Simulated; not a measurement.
MnN: several calculations on one system

## 1. Relaxation

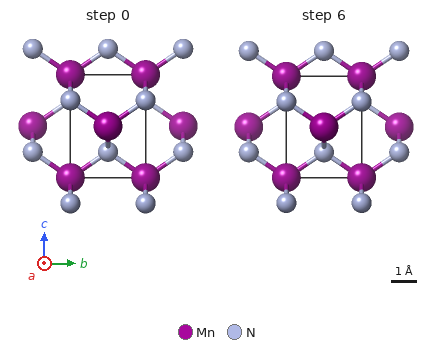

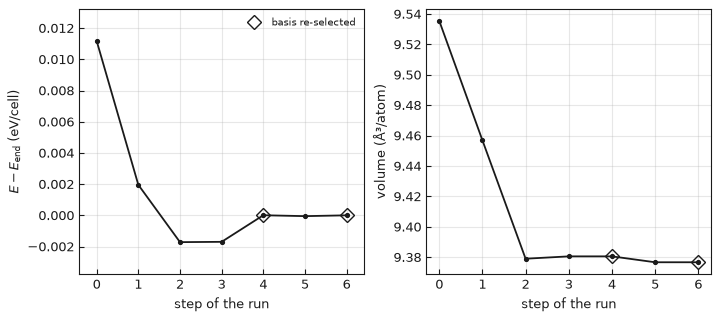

First and last geometry of a relaxation of a crystal of MnN (set up in I-4m2), with the history of the run. A ball-and-stick model of the cell of the calculation, seen along the a axis.

Case: biaxial strain in the a-b plane of +2.0 %; c and atoms relaxed.

Level of theory: DFT PBEsol, scalar-relativistic, plane waves, PAW. Set-up: plane-wave cutoff 420 eV; k-point mesh 14 × 14 × 10; occupations gaussian; smearing width 0.1 eV; no spin polarisation; cell relaxed at fixed a, b, gamma; force threshold 0.008 eV/Å; at most 40 steps.

What do the curves and the structures tell?

Answer. It converged. No atom moves by more than 0.005 Å relative to the cell. Cell: a = b unchanged at 3.031 Å, c 4.152 → 4.083 Å (−1.7 %). Volume −1.7 %. Near-neighbour distances that change, for instance: Mn–N 1.837 → 1.827 Å. The space group stays I-4m2 (No. 119). The energy falls by 11.2 meV per cell of the calculation in 4 accepted moves (6 points after the start). All forces vanish by symmetry, so only the cell relaxes. The pressure goes from −7.81 to −3.37 GPa. At 2 points the geometry stayed and the basis and grid were re-selected for the new cell (energy shift of 1.7 meV per cell of the calculation at most each time). The run took roughly 3 core-minutes on a shared host.

## 2. Relaxation

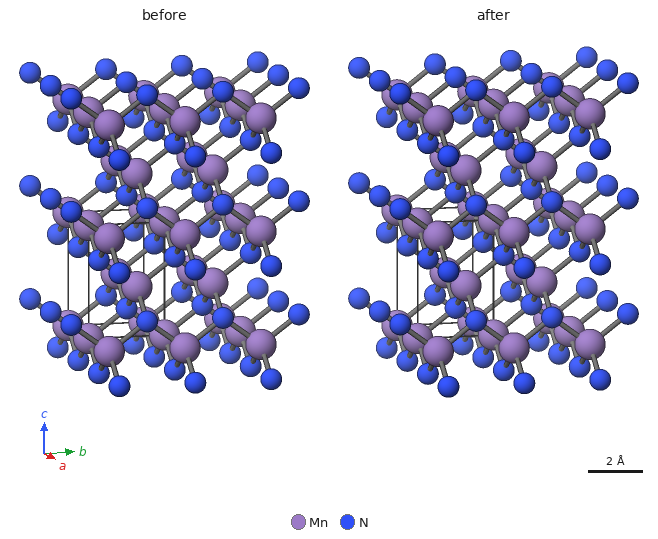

The structure of crystalline MnN (set up in I-4m2) before (left) and after (right) a relaxation, at one scale.

The picture is a ball-and-stick view of the cell of the calculation, repeated 2 × 2 × 2 with one cell outlined, seen slightly off an axis.

Case: biaxial strain in the a-b plane of -2.0 %; c and atoms relaxed.

Level of theory: DFT PBEsol, scalar-relativistic, plane waves, PAW. Set-up: plane-wave cutoff 420 eV; k-point mesh 14 × 14 × 10; occupations gaussian; smearing width 0.1 eV; no spin polarisation; cell relaxed at fixed a, b, gamma; force threshold 0.008 eV/Å; at most 40 steps.

Describe what moved and what it gained.

Answer. Over 4 accepted moves (6 points after the start) the energy falls by 15.7 meV per cell of the calculation. All forces vanish by symmetry, so only the cell relaxes. The pressure goes from 8.83 to 2.46 GPa. The SCF was repeated twice at an unchanged geometry on a basis and grid sized afresh for the cell, which shifted the energy by 2.8 meV per cell of the calculation at most. The atoms keep their places relative to the cell (all moves are under 0.005 Å). The volume changes by +1.9 %, with a = b unchanged at 2.912 Å, c 4.253 → 4.335 Å (+1.9 %). Near-neighbour distances that change, for instance: Mn–N 1.803 → 1.815 Å. The space group stays I-4m2 (No. 119). The run took of the order of 2.8 core-minutes on a shared host.

## 3. Series

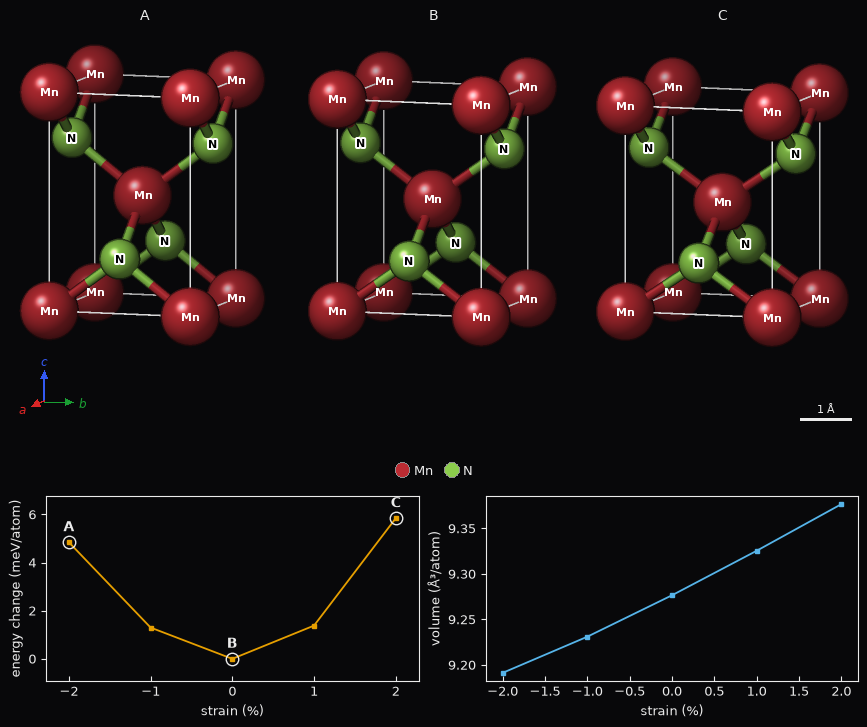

Members of a series of calculations on solid MnN (set up in F-43m), marked on the first curve. The picture is a ball-and-stick view of the cell of the calculation, seen slightly off an axis.

Level of theory: DFT PBEsol, scalar-relativistic, plane waves, PAW. (plane-wave cutoff 420 eV; k-point mesh 14 × 14 × 10; occupations gaussian; smearing width 0.1 eV; no spin polarisation)

### Which kind of strain is it, and how does the structure respond?

Biaxial strain in the a–b plane, c and atoms relaxed. A (strain −2.0 %): energy change 4.8 meV/atom, volume 9.19 Å³ per atom. B (strain 0.0 %): energy change 0.0 meV/atom, volume 9.28 Å³ per atom. C (strain 2.0 %): energy change 5.8 meV/atom, volume 9.38 Å³ per atom. The rest compares A with C. The volume changes by +2.0 %, with a = b 2.912 → 3.031 Å (+4.1 %), c 4.335 → 4.083 Å (−5.8 %). Near-neighbour distances before and after: Mn–N 1.815 → 1.827 Å.
